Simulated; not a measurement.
# Run report: Ti5Al15B, nudged elastic band (part 1 of 2)

The run: nudged elastic band of Ti5Al15B (defect cell, 21 atoms in the cell). Method and program: DFT PBE, scalar-relativistic, plane waves, PAW, no spin polarisation.

The structure derives from a Materials Project entry. It belongs to a series of runs on one base structure; here: climbing-image band for the jump of B by 2.72 A.

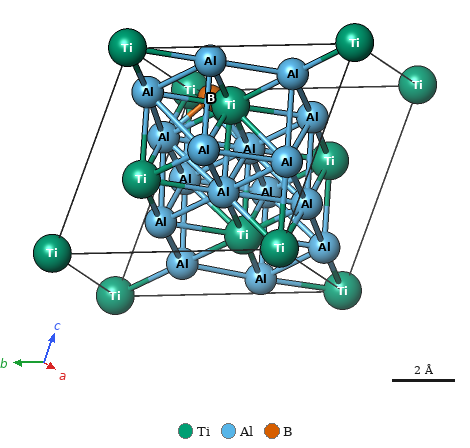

**Figure 1.** The structure as given in the input (ball-and-stick view of the cell of the calculation, seen at an oblique angle). An atom can appear more than once, as a periodic image. Near neighbours in the periodic cell (some may lie outside the picture): Ti has 12 Al at 2.63 to 3.01 Å and 1 B at 2.07 Å; Ti has 12 Al at 2.65 to 2.93 Å; Al has 8 Al at 2.74 to 2.99 Å, 1 B at 2.04 to 2.19 Å and 4 Ti at 2.65 to 3.01 Å; Al has 8 Al at 2.70 to 2.93 Å and 4 Ti at 2.63 to 2.93 Å; B has 4 Al at 2.04 to 2.19 Å and 2 Ti at 2.07 Å.

## Key numbers

- outcome: converged
- highest image above the start: 2.431 eV
- highest image above the end: 2.431 eV
- electrons treated: 108
- hardware: 4 threads of Oxide Virtual Turin-like (Zen 5), 32 GiB of memory available, shared host
- wall time: 11 min (CPU time 27 min)
- peak memory: 3.5 GiB

## Notes

The order of the saddle point was not checked.

## Input
```yaml
crystal:
  lattice:
    - [-5.7680202884, -1.9226734295, 4.311404796]
    - [-1.9226734295, 5.7680202884, -4.311404796]
    - [1.9226734295, -5.7680202884, -4.311404796]
  atoms:
    - { symbol: Ti, position: [0.3761123719, 0.585683078, 0.790419184] }
    - { symbol: Ti, position: [0.0238719772, 0.0143161729, 0.0095593148] }
    - { symbol: Ti, position: [0.2000110289, 0.7999951104, 0.4000140488] }
    - { symbol: Ti, position: [0.8062216577, 0.2059156316, 0.600302707] }
    - { symbol: Ti, position: [0.5937410764, 0.3940700285, 0.1996629624] }
    - { symbol: Al, position: [0.8039674283, 0.6922413383, 0.1117858221] }
    - { symbol: Al, position: [0.4058354921, 0.0993058711, 0.3065536258] }
    - { symbol: Al, position: [0.5960730823, 0.907831543, 0.6883218057] }
    - { symbol: Al, position: [0.1999796871, 0.3000048896, 0.8999859512] }
    - { symbol: Al, position: [0.9941330496, 0.5006770426, 0.4934205089] }
    - { symbol: Al, position: [0.6999889711, 0.0535041399, 0.1534982787] }
    - { symbol: Al, position: [0.2966726144, 0.4492337804, 0.3493027446] }
    - { symbol: Al, position: [0.4976042669, 0.2458685324, 0.7496649001] }
    - { symbol: Al, position: [0.1033265774, 0.6526355314, 0.9525545749] }
    - { symbol: Al, position: [0.902377606, 0.85205049, 0.5482317315] }
    - { symbol: Al, position: [0.4975931007, 0.7479542589, 0.251754491] }
    - { symbol: Al, position: [0.1033280831, 0.1507746559, 0.4506795972] }
    - { symbol: Al, position: [0.296645583, 0.9473439643, 0.8474317689] }
    - { symbol: Al, position: [0.9023907829, 0.3541618341, 0.050346992] }
    - { symbol: Al, position: [0.7000216693, 0.5464681113, 0.6464459643] }
    - { symbol: B, position: [0.7000048747, 0.7999476798, 0.8999697411] }
basis:
  ecutwfc: 420
  xc_grid: 2
kpoints:
  mp_grid: { grid: [4, 4, 4], shift: [0.5, 0.5, 0.5] }
hamiltonian:
  xc: pbe
scf:
  occupations: { method: gaussian, width: 0.1 }
output:
  forces: true
neb:
  images: 5
  f_tol: 0.05
  max_iterations: 70
  order_check: false
  final_atoms:
    - { symbol: Ti, position: [0.3999810616, 0.5999840815, 0.7999951104] }
    - { symbol: Ti, position: [0.0047568582, -0.0095558043, 0.0143161729] }
    - { symbol: Ti, position: [0.1944070661, 0.8003289521, 0.3940700285] }
    - { symbol: Ti, position: [0.7952638939, 0.2095707061, 0.585683078] }
    - { symbol: Ti, position: [0.6056129246, 0.3996939739, 0.2059156316] }
    - { symbol: Al, position: [0.7927522452, 0.693470379, 0.0993058711] }
    - { symbol: Al, position: [0.4000189384, 0.1000252025, 0.3000048896] }
    - { symbol: Al, position: [0.5804555162, 0.8882739101, 0.6922413383] }
    - { symbol: Al, position: [0.2195097373, 0.3117584607, 0.907831543] }
    - { symbol: Al, position: [1.0072565337, 0.506543993, 0.5006770426] }
    - { symbol: Al, position: [0.7000950587, 0.0474465727, 0.1507746559] }
    - { symbol: Al, position: [0.3038148421, 0.4517710512, 0.3541618341] }
    - { symbol: Al, position: [0.4961997678, 0.2503611582, 0.7479542589] }
    - { symbol: Al, position: [0.0999121954, 0.6506983813, 0.9473439643] }
    - { symbol: Al, position: [0.900022147, 0.846446442, 0.5464681113] }
    - { symbol: Al, position: [0.4962036323, 0.7482642655, 0.2458685324] }
    - { symbol: Al, position: [0.0999310357, 0.152561166, 0.4492337804] }
    - { symbol: Al, position: [0.3038187586, 0.9496728841, 0.85205049] }
    - { symbol: Al, position: [0.9000058612, 0.3535151688, 0.0535041399] }
    - { symbol: Al, position: [0.7000809565, 0.549308954, 0.6526355314] }
    - { symbol: B, position: [0.8999779387, 1.0999428051, 0.7999476798] }
```

Command:
```bash
dft run input.yaml --threads 4 --pin off --max-ram 10240MiB --backend cpu --events-out ev --progress --plain --runs-dir out
```

## Log
```
Warning: neb: disabling space-group detection — the band's intermediate images generally break the endpoint symmetry, so no spatial operation reduces the k-mesh or symmetrises the density, except that a semilocal band can use its path's symmetry ahead of convergence; time reversal is kept, so that k and −k are solved as one point where they differ and the mesh holds both, and exact exchange and, on two spinor components, a DFT+U term hold to it where the run has them: on two components no moment then forms, and a state that bears one, which a typed moment (crystal.atoms[].spin; refused beside efield: under a hybrid functional) reaches, can lie lower, under hf by electronvolts; crystal.symmetry.detect: false (a key that needs symmetry detection or time reversal refuses this as the deck is read) with time_reversal: false beside it drops time reversal too
Engine: dft, x86_64-unknown-linux-gnu
Pseudopotentials: kind: paw
Pseudopotential: Ti, paw, valence charge 12, recommended cutoff 420 eV (normal), Ti.paw
Pseudopotential: Al, paw, valence charge 3, recommended cutoff 420 eV (normal), Al.paw
Pseudopotential: B, paw, valence charge 3, recommended cutoff 420 eV (normal), B.paw
Functional definition: PBE
  parameter kappa = 0.804
  parameter beta = 0.06672455060314922
  exchange = pbe_x(kappa = kappa, mu = beta*pi^2/3)
  correlation = pbe_c(beta = beta)
parallel-image band execution: 4 concurrent image workers
NEB image 0
Crystal: 21 atoms, lattice volume = 318.757 Å³
Basis set: ecut = 420 eV, 6339 PW (Γ), exchange–correlation on 100×100×100 points (8 copies of the dense FFT grid, shifted against one another)
Bands: 75, of which v1, the nominal top of the filled ones, is band 54 counted from 1 (53 counted from 0)
Symmetry: 1 space group operations
k-points: 32 of 64 (time reversal used)
Non-local potential: Ti, projectors of the file, l = 0: 3, l = 1: 2, l = 2: 3, l = 3: 1
Non-local potential: Al, projectors of the file, l = 0: 2, l = 1: 2, l = 2: 1
Non-local potential: B, projectors of the file, l = 0: 2, l = 1: 2, l = 2: 1
PAW form: soft (Blöchl's): semilocal exchange-correlation on the pseudo side does not see the compensation charge
PAW one-centre angular grid: Ti, 590 points (default); XC on 64 Gauss nodes
PAW one-centre angular grid: Al, 110 points (default); XC on 64 Gauss nodes
PAW one-centre angular grid: B, 110 points (default); XC on 64 Gauss nodes
Initial density: superposition of atomic densities (neutral atoms: chi_scale 0, normalization atom), corrected by the library's trained network
Initial wavefunctions: pseudopotential atomic-orbital guess
Functional: x = pbe(κ = 0.804, μ = 0.2195149727645171), c = pbe(β = 0.06672455060314922)
SCF iter   1: F=—  HF=-20723.711871 eV  |F-HF|=—  |Δ(HF+E_count)|=         —  Δρ=2.74e-3  dr2=2.61e-2  ethr=1.77e-3  ⟨swp⟩=7.2  Hψ=11583  notcnv=0
preconditioner: auto → Kerker (q_TF=auto, 2.278 Å⁻¹)  [metal: Δε(μ)=0.043 eV  Ē_g=5.558 eV  σ=0.100 eV  W_gap=0.24  n_scr=54 (ndim 8)  ℏωp=17.2 eV  f_vac=0.000  D(μ)=7.29/eV (n_scr^D=42)]
SCF iter   2: F=—  HF=-20723.711298 eV  |F-HF|=—  |Δ(HF+E_count)|=   5.74e-4  Δρ=1.60e-3  dr2=9.82e-3  ethr=2.41e-5  ⟨swp⟩=1.4  Hψ=2822  notcnv=0
SCF iter   3: F=—  HF=-20723.710342 eV  |F-HF|=—  |Δ(HF+E_count)|=   9.56e-4  Δρ=4.27e-4  dr2=7.51e-4  ethr=9.10e-6  ⟨swp⟩=2.1  Hψ=2761  notcnv=0
SCF iter   4: F=—  HF=-20723.710238 eV  |F-HF|=—  |Δ(HF+E_count)|=   1.04e-4  Δρ=1.36e-4  dr2=8.18e-5  ethr=6.95e-7  ⟨swp⟩=2.0  Hψ=2432  notcnv=0
SCF iter   5: F=—  HF=-20723.710152 eV  |F-HF|=—  |Δ(HF+E_count)|=   8.59e-5  Δρ=1.69e-5  dr2=1.08e-6  ethr=7.57e-8  ⟨swp⟩=2.1  Hψ=2621  notcnv=0
SCF iter   6: F=—  HF=-20723.710152 eV  |F-HF|=—  |Δ(HF+E_count)|=   1.43e-7  Δρ=6.03e-6  dr2=1.41e-7  ethr=9.26e-11  ⟨swp⟩=4.2  Hψ=7130  notcnv=0
SCF iter   7: F=-20723.710152 eV  HF=-20723.710152 eV  |F-HF|=2.04e-9  |Δ(HF+E_count)|=   2.54e-8  Δρ=1.00e-6  dr2=2.76e-9  ethr=9.26e-11  ⟨swp⟩=4.0  Hψ=6337  notcnv=0
SCF 1 converged in 7 iterations: F = -20723.710152 eV  dr2 = 2.76e-9
  greatest PAW one-centre occupation: 0.999 electrons in one spin orbital (limit 2), on the Ti atom at site 0 (counted from 0), in its partial waves of l = 0
NSCF: frozen V_eff on 32 k-points
NEB image 6
SCF iter   1: F=—  HF=-20723.711401 eV  |F-HF|=—  |Δ(HF+E_count)|=         —  Δρ=2.74e-3  dr2=2.59e-2  ethr=1.77e-3  ⟨swp⟩=7.0  Hψ=11551  notcnv=0
SCF iter   2: F=—  HF=-20723.711303 eV  |F-HF|=—  |Δ(HF+E_count)|=   9.82e-5  Δρ=1.60e-3  dr2=9.91e-3  ethr=2.40e-5  ⟨swp⟩=1.4  Hψ=2834  notcnv=0
SCF iter   3: F=—  HF=-20723.710351 eV  |F-HF|=—  |Δ(HF+E_count)|=   9.52e-4  Δρ=4.47e-4  dr2=8.22e-4  ethr=9.17e-6  ⟨swp⟩=2.1  Hψ=2759  notcnv=0
SCF iter   4: F=—  HF=-20723.710234 eV  |F-HF|=—  |Δ(HF+E_count)|=   1.17e-4  Δρ=1.45e-4  dr2=9.38e-5  ethr=7.61e-7  ⟨swp⟩=2.1  Hψ=2490  notcnv=0
SCF iter   5: F=—  HF=-20723.710152 eV  |F-HF|=—  |Δ(HF+E_count)|=   8.17e-5  Δρ=1.79e-5  dr2=1.26e-6  ethr=8.69e-8  ⟨swp⟩=2.0  Hψ=2566  notcnv=0
SCF iter   6: F=—  HF=-20723.710152 eV  |F-HF|=—  |Δ(HF+E_count)|=   1.75e-7  Δρ=6.04e-6  dr2=1.38e-7  ethr=1.17e-9  ⟨swp⟩=2.1  Hψ=3061  notcnv=0
SCF iter   7: F=-20723.710152 eV  HF=-20723.710152 eV  |F-HF|=3.45e-9  |Δ(HF+E_count)|=   2.61e-8  Δρ=1.24e-6  dr2=4.15e-9  ethr=9.26e-11  ⟨swp⟩=4.0  Hψ=6305  notcnv=0
SCF 2 converged in 7 iterations: F = -20723.710152 eV  dr2 = 4.15e-9
[... from here on the iterations of each SCF are left out, up to the last one ...]
NSCF: frozen V_eff on 32 k-points
NEB end point (image 0): max|allowed force component| = 5.021e-3 eV/Å (the criterion of neb.relax_end_points is 1.000e-2)
NEB end point (image 6): max|allowed force component| = 5.022e-3 eV/Å (the criterion of neb.relax_end_points is 1.000e-2)
NEB image 1
preconditioner: auto → Kerker (q_TF=auto, 2.278 Å⁻¹)  [metal: Δε(μ)=0.015 eV  Ē_g=5.561 eV  σ=0.100 eV  W_gap=0.09  n_scr=54 (ndim 8)  ℏωp=17.2 eV  f_vac=0.000  D(μ)=7.64/eV (n_scr^D=54)]
SCF 3 converged in 7 iterations: F = -20721.526972 eV  dr2 = 4.65e-9
NEB image 2
preconditioner: auto → Kerker (q_TF=auto, 2.278 Å⁻¹)  [metal: Δε(μ)=0.021 eV  Ē_g=5.531 eV  σ=0.100 eV  W_gap=0.12  n_scr=54 (ndim 8)  ℏωp=17.2 eV  f_vac=0.000  D(μ)=8.76/eV (n_scr^D=54)]
SCF 4 converged in 7 iterations: F = -20715.820769 eV  dr2 = 3.60e-8
NEB image 3
preconditioner: auto → Kerker (q_TF=auto, 2.278 Å⁻¹)  [metal: Δε(μ)=0.051 eV  Ē_g=5.496 eV  σ=0.100 eV  W_gap=0.27  n_scr=54 (ndim 8)  ℏωp=17.2 eV  f_vac=0.000  D(μ)=8.36/eV (n_scr^D=54)]
SCF 5 converged in 8 iterations: F = -20712.034838 eV  dr2 = 7.61e-9
NEB image 4
preconditioner: auto → Kerker (q_TF=auto, 2.278 Å⁻¹)  [metal: Δε(μ)=0.019 eV  Ē_g=5.532 eV  σ=0.100 eV  W_gap=0.11  n_scr=54 (ndim 8)  ℏωp=17.2 eV  f_vac=0.000  D(μ)=9.74/eV (n_scr^D=78)]
SCF 6 converged in 7 iterations: F = -20715.801372 eV  dr2 = 2.96e-8
NEB image 5
preconditioner: auto → Kerker (q_TF=auto, 2.278 Å⁻¹)  [metal: Δε(μ)=0.007 eV  Ē_g=5.562 eV  σ=0.100 eV  W_gap=0.04  n_scr=54 (ndim 8)  ℏωp=17.2 eV  f_vac=0.000  D(μ)=7.77/eV (n_scr^D=54)]
SCF 7 converged in 7 iterations: F = -20721.519603 eV  dr2 = 4.90e-9
NEB iter   1: max|band force component| = 1.719e1 eV/Å  barrier→ = 11.6753 eV  barrier← = 11.6753 eV  Δτ_max = 0.1993 Å  (50 SCF iters)
NEB image 1
Initial density: handed on by an earlier stage of this run
Initial wavefunctions: those handed on with the density
eigensolver tolerance schedule calibrated: the retry pair's looser diagonalisation under-reported the residual by θ = 0.06 (0.10/decade); ethr = c·dr2/N_el runs at the constant in force after the calibration composes with the one it found (an armed cap, an earlier calibration), c = 9.9e-2
preconditioner: auto → Kerker (q_TF=auto, 2.278 Å⁻¹)  [metal: Δε(μ)=0.031 eV  Ē_g=5.560 eV  σ=0.100 eV  W_gap=0.17  n_scr=54 (ndim 8)  ℏωp=17.2 eV  f_vac=0.000  D(μ)=7.25/eV (n_scr^D=42)]
SCF 8 converged in 7 iterations: F = -20722.648691 eV  dr2 = 2.21e-8
NEB image 2
preconditioner: auto → Kerker (q_TF=auto, 2.278 Å⁻¹)  [metal: Δε(μ)=0.014 eV  Ē_g=5.522 eV  σ=0.100 eV  W_gap=0.08  n_scr=54 (ndim 8)  ℏωp=17.2 eV  f_vac=0.000  D(μ)=7.34/eV (n_scr^D=42)]
SCF 9 converged in 7 iterations: F = -20719.549368 eV  dr2 = 6.13e-8
NEB image 3
preconditioner: auto → Kerker (q_TF=auto, 2.278 Å⁻¹)  [metal: Δε(μ)=0.006 eV  Ē_g=5.495 eV  σ=0.100 eV  W_gap=0.03  n_scr=54 (ndim 8)  ℏωp=17.2 eV  f_vac=0.000  D(μ)=8.61/eV (n_scr^D=54)]
SCF 10 converged in 8 iterations: F = -20717.561235 eV  dr2 = 8.15e-9
NEB image 4
preconditioner: auto → Kerker (q_TF=auto, 2.278 Å⁻¹)  [metal: Δε(μ)=0.003 eV  Ē_g=5.517 eV  σ=0.100 eV  W_gap=0.02  n_scr=54 (ndim 8)  ℏωp=17.2 eV  f_vac=0.000  D(μ)=8.66/eV (n_scr^D=54)]
SCF 11 converged in 7 iterations: F = -20719.481418 eV  dr2 = 6.31e-8
NEB image 5
eigensolver tolerance schedule calibrated: the retry pair's looser diagonalisation under-reported the residual by θ = 0.08 (0.15/decade); ethr = c·dr2/N_el runs at the constant in force after the calibration composes with the one it found (an armed cap, an earlier calibration), c = 4.7e-2
preconditioner: auto → Kerker (q_TF=auto, 2.278 Å⁻¹)  [metal: Δε(μ)=0.010 eV  Ē_g=5.558 eV  σ=0.100 eV  W_gap=0.05  n_scr=54 (ndim 8)  ℏωp=17.2 eV  f_vac=0.000  D(μ)=7.27/eV (n_scr^D=42)]
SCF 12 converged in 7 iterations: F = -20722.608215 eV  dr2 = 3.12e-8
NEB iter   2: max|band force component| = 9.198e0 eV/Å  barrier→ = 6.1489 eV  barrier← = 6.1489 eV  Δτ_max = 0.2000 Å  (36 SCF iters)
[... from here on the SCF iterations and repeated set-up lines of each step are left out, up to the last step ...]
NEB image 1
SCF 13 converged in 7 iterations: F = -20723.055336 eV  dr2 = 1.49e-8
NEB image 2
SCF 14 converged in 7 iterations: F = -20721.430975 eV  dr2 = 4.65e-8
NEB image 3
SCF 15 converged in 7 iterations: F = -20720.670489 eV  dr2 = 7.72e-8
NEB image 4
SCF 16 converged in 7 iterations: F = -20721.476410 eV  dr2 = 5.01e-8
NEB image 5
SCF 17 converged in 7 iterations: F = -20723.078250 eV  dr2 = 1.46e-8
NEB iter   3: max|band force component| = 3.366e0 eV/Å  barrier→ = 3.0397 eV  barrier← = 3.0397 eV  Δτ_max = 0.1728 Å  (35 SCF iters)
NEB image 1
SCF 18 converged in 6 iterations: F = -20723.099684 eV  dr2 = 7.69e-8
NEB image 2
SCF 19 converged in 7 iterations: F = -20721.746456 eV  dr2 = 1.20e-8
NEB image 3
SCF 20 converged in 7 iterations: F = -20721.195471 eV  dr2 = 2.28e-8
NEB image 4
SCF 21 converged in 7 iterations: F = -20721.754813 eV  dr2 = 9.44e-9
NEB image 5
SCF 22 converged in 6 iterations: F = -20723.103608 eV  dr2 = 6.08e-8
NEB iter   4: max|band force component| = 1.051e0 eV/Å  barrier→ = 2.5147 eV  barrier← = 2.5147 eV  Δτ_max = 0.0836 Å  (33 SCF iters)
NEB image 1
SCF 23 converged in 6 iterations: F = -20723.094141 eV  dr2 = 1.27e-8
NEB image 2
SCF 24 converged in 6 iterations: F = -20721.791190 eV  dr2 = 4.62e-8
NEB image 3
SCF 25 converged in 6 iterations: F = -20721.268437 eV  dr2 = 7.23e-8
NEB image 4
SCF 26 converged in 6 iterations: F = -20721.801987 eV  dr2 = 4.51e-8
NEB image 5
SCF 27 converged in 6 iterations: F = -20723.103822 eV  dr2 = 1.22e-8
NEB iter   5: max|band force component| = 3.511e-1 eV/Å  barrier→ = 2.4417 eV  barrier← = 2.4417 eV  CI = image 3  Δτ_max = 0.0336 Å  (30 SCF iters)
NEB image 1
SCF 28 converged in 6 iterations: F = -20723.103813 eV  dr2 = 6.95e-10
NEB image 2
SCF 29 converged in 6 iterations: F = -20721.819527 eV  dr2 = 3.47e-9
NEB image 3
SCF 30 converged in 6 iterations: F = -20721.278118 eV  dr2 = 4.87e-9
NEB image 4
SCF 31 converged in 6 iterations: F = -20721.785550 eV  dr2 = 2.67e-9
NEB image 5
SCF 32 converged in 6 iterations: F = -20723.092198 eV  dr2 = 1.19e-9
NEB iter   6: max|band force component| = 5.593e-2 eV/Å  barrier→ = 2.4320 eV  barrier← = 2.4320 eV  CI = image 3  Δτ_max = 0.0078 Å  (30 SCF iters)
NEB image 1
preconditioner: auto → Kerker (q_TF=auto, 2.278 Å⁻¹)  [metal: Δε(μ)=0.018 eV  Ē_g=5.523 eV  σ=0.100 eV  W_gap=0.10  n_scr=54 (ndim 8)  ℏωp=17.2 eV  f_vac=0.000  D(μ)=7.64/eV (n_scr^D=54)]
SCF 33 converged in 6 iterations: F = -20723.102239 eV  dr2 = 1.52e-10
NEB image 2
preconditioner: auto → Kerker (q_TF=auto, 2.278 Å⁻¹)  [metal: Δε(μ)=0.033 eV  Ē_g=5.478 eV  σ=0.100 eV  W_gap=0.18  n_scr=54 (ndim 8)  ℏωp=17.2 eV  f_vac=0.000  D(μ)=7.34/eV (n_scr^D=42)]
SCF 34 converged in 6 iterations: F = -20721.816045 eV  dr2 = 3.11e-10
NEB image 3
preconditioner: auto → Kerker (q_TF=auto, 2.278 Å⁻¹)  [metal: Δε(μ)=0.005 eV  Ē_g=5.466 eV  σ=0.100 eV  W_gap=0.03  n_scr=54 (ndim 8)  ℏωp=17.2 eV  f_vac=0.000  D(μ)=7.79/eV (n_scr^D=54)]
SCF 35 converged in 6 iterations: F = -20721.278758 eV  dr2 = 4.39e-10
NEB image 4
preconditioner: auto → Kerker (q_TF=auto, 2.278 Å⁻¹)  [metal: Δε(μ)=0.012 eV  Ē_g=5.478 eV  σ=0.100 eV  W_gap=0.07  n_scr=54 (ndim 8)  ℏωp=17.2 eV  f_vac=0.000  D(μ)=7.50/eV (n_scr^D=42)]
SCF 36 converged in 6 iterations: F = -20721.791791 eV  dr2 = 1.55e-10
NEB image 5
iter 1 solved again at ethr=7.11e-8 eV; its pass at ethr=3.10e-3 eV (dr2=7.68e-5 eV) is discarded
SCF iter   1: F=—  HF=-20723.095328 eV  |F-HF|=—  |Δ(HF+E_count)|=         —  Δρ=9.72e-5  dr2=7.89e-5  ethr=7.11e-8  ⟨swp⟩=1.8  Hψ=8913  notcnv=0
preconditioner: auto → Kerker (q_TF=auto, 2.278 Å⁻¹)  [metal: Δε(μ)=0.018 eV  Ē_g=5.524 eV  σ=0.100 eV  W_gap=0.10  n_scr=54 (ndim 8)  ℏωp=17.2 eV  f_vac=0.000  D(μ)=7.24/eV (n_scr^D=42)]
SCF iter   2: F=—  HF=-20723.095333 eV  |F-HF|=—  |Δ(HF+E_count)|=   4.73e-6  Δρ=5.29e-5  dr2=2.72e-5  ethr=7.11e-8  ⟨swp⟩=1.0  Hψ=2400  notcnv=0
SCF iter   3: F=—  HF=-20723.095328 eV  |F-HF|=—  |Δ(HF+E_count)|=   4.52e-6  Δρ=6.00e-6  dr2=2.40e-7  ethr=2.52e-8  ⟨swp⟩=2.0  Hψ=2950  notcnv=0
iter 4 did not close the SCF: its close was put off for the readings that it lacked (scf_convergence_deferred on its scf_iter line)
SCF iter   4: F=-20723.095328 eV  HF=-20723.095328 eV  |F-HF|=7.75e-9  |Δ(HF+E_count)|=   7.88e-9  Δρ=1.68e-6  dr2=1.17e-8  ethr=2.22e-10  ⟨swp⟩=2.2  Hψ=3404  notcnv=0
iter 5 did not close the SCF: its close was put off for the readings that it lacked (scf_convergence_deferred on its scf_iter line)
SCF iter   5: F=-20723.095328 eV  HF=-20723.095328 eV  |F-HF|=3.31e-10  |Δ(HF+E_count)|=   3.19e-9  Δρ=3.75e-7  dr2=5.65e-10  ethr=1.08e-11  ⟨swp⟩=2.0  Hψ=3955  notcnv=0
SCF iter   6: F=-20723.095328 eV  HF=-20723.095328 eV  |F-HF|=2.18e-11  |Δ(HF+E_count)|=  1.35e-10  Δρ=9.37e-8  dr2=2.57e-11  ethr=1.00e-12  ⟨swp⟩=1.0  Hψ=6520  notcnv=0
SCF 37 converged in 6 iterations: F = -20723.095328 eV  dr2 = 2.57e-11
NEB image 1
NSCF: frozen V_eff on 32 k-points
NEB image 2
NSCF: frozen V_eff on 32 k-points
NEB image 4
NSCF: frozen V_eff on 32 k-points
NEB image 5
NSCF: frozen V_eff on 32 k-points
NEB image 3
NSCF: frozen V_eff on 32 k-points
the band table was solved once a step of the walk had ended and its energy, with any forces and stress, was formed, with the checks that follow a solve (9334 applications of the Hamiltonian). They found nothing against the state; the energy, forces and stress were not computed again (output.eigenvalues in the input reference)
NEB iter   7: max|band force component| = 2.389e-2 eV/Å  barrier→ = 2.4314 eV  barrier← = 2.4314 eV  CI = image 3  Δτ_max = 0.0000 Å  (30 SCF iters)
```
